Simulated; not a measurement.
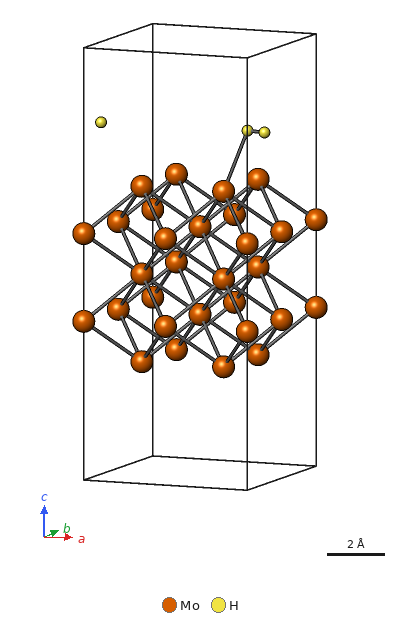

Fig. 1: The input geometry (ball-and-stick view of the cell of the calculation, with the vacuum cut short, seen slightly off an axis). An atom can appear more than once, as a periodic image.

**Run report: Mo₁₀H, geometry relaxation (part 1 of 3)**

- system: Mo₁₀H (slab, 22 atoms in the cell)
- method: DFT PBE+D3(BJ), scalar-relativistic, plane waves, PAW

The structure derives from an entry of the Crystallography Open Database. The run did not end well. The input holds or restrains some coordinates. It belongs to a series of runs on one base structure; here: H2 at a bridge Mo-Mo site, atoms relaxed.

## What the program printed
```
Engine: dft, aarch64-unknown-linux-gnu
Pseudopotentials: kind: paw
Pseudopotential: Mo, paw, valence charge 14, recommended cutoff 420 eV (normal), Mo.paw
Pseudopotential: H, paw, valence charge 1, recommended cutoff 420 eV (normal), H.paw
Functional definition: PBE
  parameter kappa = 0.804
  parameter beta = 0.06672455060314922
  exchange = pbe_x(kappa = kappa, mu = beta*pi^2/3)
  correlation = pbe_c(beta = beta)
Crystal: 22 atoms, lattice volume = 1124.795 Å³
Basis set: ecut = 600 eV, 37609 PW (Γ), exchange–correlation on 108×108×480 points (8 copies of the dense FFT grid, shifted against one another)
Bands: 170, of which v1, the nominal top of the filled ones, is band 141 counted from 1 (140 counted from 0)
Symmetry: 1 space group operations
Space group: P1 (ITA 1), of the structure as read, at distance tolerance 1.0e-4 Å
k-points: 10 of 16 (time reversal used)
Non-local potential: Mo, projectors of the file, l = 0: 3, l = 1: 2, l = 2: 2, l = 3: 1
Non-local potential: H, projectors of the file, l = 0: 2, l = 1: 1
PAW form: soft (Blöchl's): semilocal exchange-correlation on the pseudo side does not see the compensation charge
PAW one-centre angular grid: Mo, 590 points (default); XC on 64 Gauss nodes
PAW one-centre angular grid: H, 110 points (default); XC on 64 Gauss nodes
Initial density: superposition of atomic densities (neutral atoms: chi_scale 0, normalization atom), corrected by the library's trained network
Initial wavefunctions: pseudopotential atomic-orbital guess
Functional: x = pbe(κ = 0.804, μ = 0.2195149727645171), c = pbe(β = 0.06672455060314922)
SCF iter   1: F=—  HF=-99145.294669 eV  |F-HF|=—  |Δ(HF+E_count)|=         —  Δρ=8.15e-3  dr2=2.95e0  ethr=1.77e-3  p=0.042 e·Å  D=6.68e-3 V/Å  ΔV_dip=-0.19 eV  dr2_dipole=4.57e-4  V_vac-E_F(+/−)=3.85/4.04 eV  ⟨swp⟩=7.9  Hψ=7332  notcnv=0
efield: sawtooth ramp at fractional position 0.9800 (placed from the atoms, in the widest stretch of the axis that holds none; the zero of the levels goes with the place), width 0.0400; the density the first Hamiltonian is built on has a dipole p = 0.042 e·Å; the dipole correction subtracts the counter field D = 6.68e-3 V/Å, which shifts the + side's vacuum level by -0.19 eV against the − side's; the planar-averaged density in the ramp window peaks in size at 4.6e-6 e/Å³
preconditioner: auto → LDOS  [metal: Δε(μ)=0.020 eV  Ē_g=3.622 eV  σ=0.100 eV  W_gap=0.11  n_scr=174 (ndim 8)  ℏωp=12.2 eV  f_vac=0.631  D(μ)=34.38/eV (n_scr^D=264)  β→1.0]
SCF iter   2: F=—  HF=-99145.119234 eV  |F-HF|=—  |Δ(HF+E_count)|=   1.75e-1  Δρ=3.70e-3  dr2=2.40e-1  ethr=1.05e-3  p=0.064 e·Å  D=1.02e-2 V/Å  ΔV_dip=-0.29 eV  dr2_dipole=4.98e-4  V_vac-E_F(+/−)=3.68/3.97 eV  ⟨swp⟩=2.1  Hψ=2693  notcnv=0  defer=167
SCF iter   3: F=—  HF=-99145.094955 eV  |F-HF|=—  |Δ(HF+E_count)|=   2.43e-2  Δρ=1.74e-3  dr2=7.96e-2  ethr=8.51e-5  p=0.067 e·Å  D=1.08e-2 V/Å  ΔV_dip=-0.31 eV  dr2_dipole=6.19e-4  V_vac-E_F(+/−)=3.66/3.97 eV  ⟨swp⟩=3.3  Hψ=3762  notcnv=0  defer=167
SCF iter   4: F=—  HF=-99145.088801 eV  |F-HF|=—  |Δ(HF+E_count)|=   6.15e-3  Δρ=6.63e-4  dr2=1.86e-2  ethr=2.82e-5  p=0.072 e·Å  D=1.15e-2 V/Å  ΔV_dip=-0.33 eV  dr2_dipole=3.11e-4  V_vac-E_F(+/−)=3.63/3.96 eV  ⟨swp⟩=2.0  Hψ=2025  notcnv=0  defer=167
SCF iter   5: F=—  HF=-99145.088238 eV  |F-HF|=—  |Δ(HF+E_count)|=   5.62e-4  Δρ=1.46e-4  dr2=8.89e-4  ethr=6.58e-6  p=0.074 e·Å  D=1.19e-2 V/Å  ΔV_dip=-0.34 eV  dr2_dipole=4.30e-5  V_vac-E_F(+/−)=3.62/3.96 eV  ⟨swp⟩=2.0  Hψ=1810  notcnv=0  defer=128
SCF iter   6: F=—  HF=-99145.088294 eV  |F-HF|=—  |Δ(HF+E_count)|=   5.58e-5  Δρ=4.05e-5  dr2=7.85e-5  ethr=3.15e-7  p=0.075 e·Å  D=1.21e-2 V/Å  ΔV_dip=-0.35 eV  dr2_dipole=1.23e-5  V_vac-E_F(+/−)=3.61/3.96 eV  ⟨swp⟩=2.2  Hψ=2175  notcnv=0  defer=128
SCF iter   7: F=-99145.088291 eV  HF=-99145.088300 eV  |F-HF|=9.22e-6  |Δ(HF+E_count)|=   6.08e-6  Δρ=1.64e-5  dr2=1.19e-5  ethr=1.42e-8  p=0.076 e·Å  D=1.22e-2 V/Å  ΔV_dip=-0.35 eV  dr2_dipole=1.10e-6  V_vac-E_F(+/−)=3.61/3.96 eV  ⟨swp⟩=16.3  Hψ=7900  notcnv=0
SCF 1 converged in 7 iterations: F = -99145.088291 eV  dr2 = 1.19e-5
  greatest PAW one-centre occupation: 0.998 electrons in one spin orbital (limit 2), on the Mo atom at site 17 (counted from 0), in its partial waves of l = 0
relax step   1: F+E_penalty+E_count = -99145.08829099 eV  Δ(F+E_penalty+E_count) = +0.000e0 eV  max|allowed force component| = 1.523e0 eV/Å  Δτ_max = 0.0000 Å  (7 SCF iters, dr2 threshold 4.00e-5 eV, accepted)
Initial density: handed on by an earlier stage of this run
Initial wavefunctions: those handed on with the density
iter 1 solved again at ethr=8.95e-4 eV; its pass at ethr=3.10e-3 eV (dr2=2.52e0 eV) is discarded
SCF iter   1: F=—  HF=-99145.677030 eV  |F-HF|=—  |Δ(HF+E_count)|=         —  Δρ=9.27e-3  dr2=3.11e0  ethr=8.95e-4  p=0.076 e·Å  D=1.22e-2 V/Å  ΔV_dip=-0.35 eV  dr2_dipole=4.95e-1  V_vac-E_F(+/−)=3.63/3.97 eV  ⟨swp⟩=1.8  Hψ=5680  notcnv=0  defer=134
efield: sawtooth ramp at fractional position 0.9800 (handed on by an earlier solve), width 0.0400; the density the first Hamiltonian is built on has a dipole p = 0.076 e·Å; the dipole correction subtracts the counter field D = 1.22e-2 V/Å, which shifts the + side's vacuum level by -0.35 eV against the − side's; the planar-averaged density in the ramp window peaks in size at 1.4e-6 e/Å³
eigensolver tolerance schedule calibrated: the retry pair's looser diagonalisation under-reported the residual by θ = 0.19 (0.35/decade); ethr = c·dr2/N_el runs at the constant in force after the calibration composes with the one it found (an armed cap, an earlier calibration), c = 8.2e-3
preconditioner: auto → LDOS  [metal: Δε(μ)=0.013 eV  Ē_g=3.757 eV  σ=0.100 eV  W_gap=0.07  n_scr=174 (ndim 8)  ℏωp=12.2 eV  f_vac=0.637  D(μ)=33.27/eV (n_scr^D=248)  β→1.0]
SCF iter   2: F=—  HF=-99145.598252 eV  |F-HF|=—  |Δ(HF+E_count)|=   7.88e-2  Δρ=5.02e-3  dr2=7.56e-1  ethr=9.03e-5  p=0.083 e·Å  D=1.34e-2 V/Å  ΔV_dip=-0.38 eV  dr2_dipole=6.92e-2  V_vac-E_F(+/−)=3.57/3.95 eV  ⟨swp⟩=3.1  Hψ=3663  notcnv=0  defer=134
SCF iter   3: F=—  HF=-99145.560748 eV  |F-HF|=—  |Δ(HF+E_count)|=   3.75e-2  Δρ=2.55e-3  dr2=2.63e-1  ethr=2.20e-5  p=0.079 e·Å  D=1.27e-2 V/Å  ΔV_dip=-0.36 eV  dr2_dipole=2.07e-2  V_vac-E_F(+/−)=3.59/3.95 eV  ⟨swp⟩=2.3  Hψ=3551  notcnv=0  defer=145
SCF iter   4: F=—  HF=-99145.544100 eV  |F-HF|=—  |Δ(HF+E_count)|=   1.66e-2  Δρ=8.25e-4  dr2=3.89e-2  ethr=7.63e-6  p=0.079 e·Å  D=1.27e-2 V/Å  ΔV_dip=-0.36 eV  dr2_dipole=5.78e-3  V_vac-E_F(+/−)=3.59/3.95 eV  ⟨swp⟩=2.9  Hψ=3114  notcnv=0  defer=145
SCF iter   5: F=—  HF=-99145.542179 eV  |F-HF|=—  |Δ(HF+E_count)|=   1.92e-3  Δρ=2.03e-4  dr2=3.21e-3  ethr=1.13e-6  p=0.081 e·Å  D=1.30e-2 V/Å  ΔV_dip=-0.37 eV  dr2_dipole=5.62e-4  V_vac-E_F(+/−)=3.58/3.95 eV  ⟨swp⟩=2.9  Hψ=3149  notcnv=0  defer=151
SCF iter   6: F=—  HF=-99145.542093 eV  |F-HF|=—  |Δ(HF+E_count)|=   8.59e-5  Δρ=6.52e-5  dr2=2.04e-4  ethr=9.33e-8  p=0.082 e·Å  D=1.32e-2 V/Å  ΔV_dip=-0.38 eV  dr2_dipole=2.69e-5  V_vac-E_F(+/−)=3.58/3.95 eV  ⟨swp⟩=3.0  Hψ=3167  notcnv=0  defer=151
SCF iter   7: F=-99145.542091 eV  HF=-99145.542094 eV  |F-HF|=2.98e-6  |Δ(HF+E_count)|=   1.14e-6  Δρ=1.87e-5  dr2=1.05e-5  ethr=2.90e-9  p=0.083 e·Å  D=1.33e-2 V/Å  ΔV_dip=-0.38 eV  dr2_dipole=3.82e-7  V_vac-E_F(+/−)=3.57/3.95 eV  ⟨swp⟩=14.0  Hψ=8603  notcnv=0
SCF 2 converged in 7 iterations: F = -99145.542091 eV  dr2 = 1.05e-5
[... from here on the iterations of each SCF are left out, up to the last one ...]
relax step   2: F+E_penalty+E_count = -99145.54209107 eV  Δ(F+E_penalty+E_count) = -4.538e-1 eV  max|allowed force component| = 9.295e-1 eV/Å  Δτ_max = 0.1947 Å  (7 SCF iters, dr2 threshold 1.00e-4 eV, accepted)
efield: sawtooth ramp at fractional position 0.9800 (handed on by an earlier solve), width 0.0400; the density the first Hamiltonian is built on has a dipole p = 0.083 e·Å; the dipole correction subtracts the counter field D = 1.33e-2 V/Å, which shifts the + side's vacuum level by -0.38 eV against the − side's; the planar-averaged density in the ramp window peaks in size at 1.2e-6 e/Å³
preconditioner: auto → LDOS  [metal: Δε(μ)=0.005 eV  Ē_g=3.756 eV  σ=0.100 eV  W_gap=0.03  n_scr=174 (ndim 8)  ℏωp=12.2 eV  f_vac=0.638  D(μ)=31.33/eV (n_scr^D=200)  β→1.0]
SCF 3 converged in 7 iterations: F = -99145.806892 eV  dr2 = 1.47e-5
relax step   3: F+E_penalty+E_count = -99145.80689212 eV  Δ(F+E_penalty+E_count) = -2.648e-1 eV  max|allowed force component| = 3.699e-1 eV/Å  Δτ_max = 0.1947 Å  (7 SCF iters, dr2 threshold 5.40e-5 eV, accepted)
efield: sawtooth ramp at fractional position 0.9800 (handed on by an earlier solve), width 0.0400; the density the first Hamiltonian is built on has a dipole p = 0.093 e·Å; the dipole correction subtracts the counter field D = 1.49e-2 V/Å, which shifts the + side's vacuum level by -0.42 eV against the − side's; the planar-averaged density in the ramp window peaks in size at 1.2e-6 e/Å³
preconditioner: auto → LDOS  [metal: Δε(μ)=0.011 eV  Ē_g=3.748 eV  σ=0.100 eV  W_gap=0.06  n_scr=174 (ndim 8)  ℏωp=12.2 eV  f_vac=0.638  D(μ)=31.38/eV (n_scr^D=216)  β→1.0]
SCF 4 converged in 7 iterations: F = -99145.932841 eV  dr2 = 3.86e-6
relax step   4: F+E_penalty+E_count = -99145.93284058 eV  Δ(F+E_penalty+E_count) = -1.259e-1 eV  max|allowed force component| = 4.112e-1 eV/Å  Δτ_max = 0.1951 Å  (7 SCF iters, dr2 threshold 2.17e-5 eV, accepted)
efield: sawtooth ramp at fractional position 0.9800 (handed on by an earlier solve), width 0.0400; the density the first Hamiltonian is built on has a dipole p = 0.090 e·Å; the dipole correction subtracts the counter field D = 1.44e-2 V/Å, which shifts the + side's vacuum level by -0.41 eV against the − side's; the planar-averaged density in the ramp window peaks in size at 1.2e-6 e/Å³
preconditioner: auto → LDOS  [metal: Δε(μ)=0.016 eV  Ē_g=3.751 eV  σ=0.100 eV  W_gap=0.09  n_scr=174 (ndim 8)  ℏωp=12.2 eV  f_vac=0.639  D(μ)=30.22/eV (n_scr^D=182)  β→1.0]
SCF 5 converged in 6 iterations: F = -99146.069966 eV  dr2 = 1.83e-5
relax step   5: F+E_penalty+E_count = -99146.06996629 eV  Δ(F+E_penalty+E_count) = -1.371e-1 eV  max|allowed force component| = 4.733e-1 eV/Å  Δτ_max = 0.1950 Å  (6 SCF iters, dr2 threshold 2.68e-5 eV, accepted)
efield: sawtooth ramp at fractional position 0.9800 (handed on by an earlier solve), width 0.0400; the density the first Hamiltonian is built on has a dipole p = 0.082 e·Å; the dipole correction subtracts the counter field D = 1.32e-2 V/Å, which shifts the + side's vacuum level by -0.38 eV against the − side's; the planar-averaged density in the ramp window peaks in size at 1.0e-6 e/Å³
preconditioner: auto → LDOS  [metal: Δε(μ)=0.011 eV  Ē_g=3.754 eV  σ=0.100 eV  W_gap=0.06  n_scr=174 (ndim 8)  ℏωp=12.2 eV  f_vac=0.640  D(μ)=28.73/eV (n_scr^D=174)  β→1.0]
SCF 6 converged in 6 iterations: F = -99146.162918 eV  dr2 = 3.27e-5
relax step   6: F+E_penalty+E_count = -99146.16291785 eV  Δ(F+E_penalty+E_count) = -9.295e-2 eV  max|allowed force component| = 5.103e-1 eV/Å  Δτ_max = 0.1946 Å  (6 SCF iters, dr2 threshold 1.00e-4 eV, accepted)
efield: sawtooth ramp at fractional position 0.9800 (handed on by an earlier solve), width 0.0400; the density the first Hamiltonian is built on has a dipole p = 0.062 e·Å; the dipole correction subtracts the counter field D = 9.92e-3 V/Å, which shifts the + side's vacuum level by -0.28 eV against the − side's; the planar-averaged density in the ramp window peaks in size at 9.8e-7 e/Å³
preconditioner: auto → LDOS  [metal: Δε(μ)=0.018 eV  Ē_g=3.757 eV  σ=0.100 eV  W_gap=0.10  n_scr=174 (ndim 8)  ℏωp=12.2 eV  f_vac=0.641  D(μ)=28.20/eV (n_scr^D=174)  β→1.0]
SCF 7 converged in 6 iterations: F = -99146.202016 eV  dr2 = 4.33e-5
relax step   7: F+E_penalty+E_count = -99146.20201580 eV  Δ(F+E_penalty+E_count) = -3.910e-2 eV  max|allowed force component| = 2.734e-1 eV/Å  Δτ_max = 0.1790 Å  (6 SCF iters, dr2 threshold 1.00e-4 eV, accepted)
efield: sawtooth ramp at fractional position 0.9800 (handed on by an earlier solve), width 0.0400; the density the first Hamiltonian is built on has a dipole p = 0.047 e·Å; the dipole correction subtracts the counter field D = 7.63e-3 V/Å, which shifts the + side's vacuum level by -0.22 eV against the − side's; the planar-averaged density in the ramp window peaks in size at 9.4e-7 e/Å³
preconditioner: auto → LDOS  [metal: Δε(μ)=0.034 eV  Ē_g=3.758 eV  σ=0.100 eV  W_gap=0.19  n_scr=174 (ndim 8)  ℏωp=12.2 eV  f_vac=0.641  D(μ)=27.25/eV (n_scr^D=158)  β→1.0]
SCF 8 converged in 6 iterations: F = -99146.223852 eV  dr2 = 7.51e-6
relax step   8: F+E_penalty+E_count = -99146.22385248 eV  Δ(F+E_penalty+E_count) = -2.184e-2 eV  max|allowed force component| = 2.649e-1 eV/Å  Δτ_max = 0.1080 Å  (6 SCF iters, dr2 threshold 2.14e-5 eV, accepted)
efield: sawtooth ramp at fractional position 0.9800 (handed on by an earlier solve), width 0.0400; the density the first Hamiltonian is built on has a dipole p = 0.046 e·Å; the dipole correction subtracts the counter field D = 7.44e-3 V/Å, which shifts the + side's vacuum level by -0.21 eV against the − side's; the planar-averaged density in the ramp window peaks in size at 7.3e-7 e/Å³
preconditioner: auto → LDOS  [metal: Δε(μ)=0.040 eV  Ē_g=3.761 eV  σ=0.100 eV  W_gap=0.22  n_scr=174 (ndim 8)  ℏωp=12.2 eV  f_vac=0.640  D(μ)=24.67/eV (n_scr^D=130)  β→1.0]
SCF 9 converged in 6 iterations: F = -99146.269754 eV  dr2 = 4.87e-6
relax step   9: F+E_penalty+E_count = -99146.26975410 eV  Δ(F+E_penalty+E_count) = -4.590e-2 eV  max|allowed force component| = 2.223e-1 eV/Å  Δτ_max = 0.1961 Å  (6 SCF iters, dr2 threshold 2.01e-5 eV, accepted)
efield: sawtooth ramp at fractional position 0.9800 (handed on by an earlier solve), width 0.0400; the density the first Hamiltonian is built on has a dipole p = 0.045 e·Å; the dipole correction subtracts the counter field D = 7.28e-3 V/Å, which shifts the + side's vacuum level by -0.21 eV against the − side's; the planar-averaged density in the ramp window peaks in size at 5.9e-7 e/Å³
preconditioner: auto → LDOS  [metal: Δε(μ)=0.008 eV  Ē_g=3.779 eV  σ=0.100 eV  W_gap=0.04  n_scr=174 (ndim 8)  ℏωp=12.2 eV  f_vac=0.640  D(μ)=22.19/eV (n_scr^D=120)  β→1.0]
SCF 10 converged in 7 iterations: F = -99146.321102 eV  dr2 = 3.58e-6
relax step  10: F+E_penalty+E_count = -99146.32110234 eV  Δ(F+E_penalty+E_count) = -5.135e-2 eV  max|allowed force component| = 1.911e-1 eV/Å  Δτ_max = 0.1952 Å  (7 SCF iters, dr2 threshold 3.48e-5 eV, accepted)
efield: sawtooth ramp at fractional position 0.9800 (handed on by an earlier solve), width 0.0400; the density the first Hamiltonian is built on has a dipole p = 0.035 e·Å; the dipole correction subtracts the counter field D = 5.61e-3 V/Å, which shifts the + side's vacuum level by -0.16 eV against the − side's; the planar-averaged density in the ramp window peaks in size at 3.7e-7 e/Å³
preconditioner: auto → LDOS  [metal: Δε(μ)=0.032 eV  Ē_g=3.768 eV  σ=0.100 eV  W_gap=0.18  n_scr=174 (ndim 8)  ℏωp=12.2 eV  f_vac=0.639  D(μ)=21.76/eV (n_scr^D=120)  β→1.0]
SCF 11 converged in 6 iterations: F = -99146.369971 eV  dr2 = 1.50e-5
relax step  11: F+E_penalty+E_count = -99146.36997137 eV  Δ(F+E_penalty+E_count) = -4.887e-2 eV  max|allowed force component| = 1.568e-1 eV/Å  Δτ_max = 0.2000 Å  (6 SCF iters, dr2 threshold 2.57e-5 eV, accepted)
efield: sawtooth ramp at fractional position 0.9800 (handed on by an earlier solve), width 0.0400; the density the first Hamiltonian is built on has a dipole p = 0.012 e·Å; the dipole correction subtracts the counter field D = 1.89e-3 V/Å, which shifts the + side's vacuum level by -0.05 eV against the − side's; the planar-averaged density in the ramp window peaks in size at 4.1e-7 e/Å³
preconditioner: auto → LDOS  [metal: Δε(μ)=0.029 eV  Ē_g=3.766 eV  σ=0.100 eV  W_gap=0.16  n_scr=174 (ndim 8)  ℏωp=12.2 eV  f_vac=0.639  D(μ)=21.79/eV (n_scr^D=120)  β→1.0]
SCF 12 converged in 6 iterations: F = -99146.400699 eV  dr2 = 7.66e-6
```

The PBE+D3(BJ) relaxation behind this (22 atoms in its input) was stopped at its time limit after 81 min of wall time on 4 threads of Arm Neoverse N1, with a peak memory of 6.2 GiB. Command: `dft run input.yaml --threads 4 --pin off --max-ram 8847MiB --backend cpu --events-out ev --progress --plain --runs-dir out`. The host was shared, and the program was a development build.
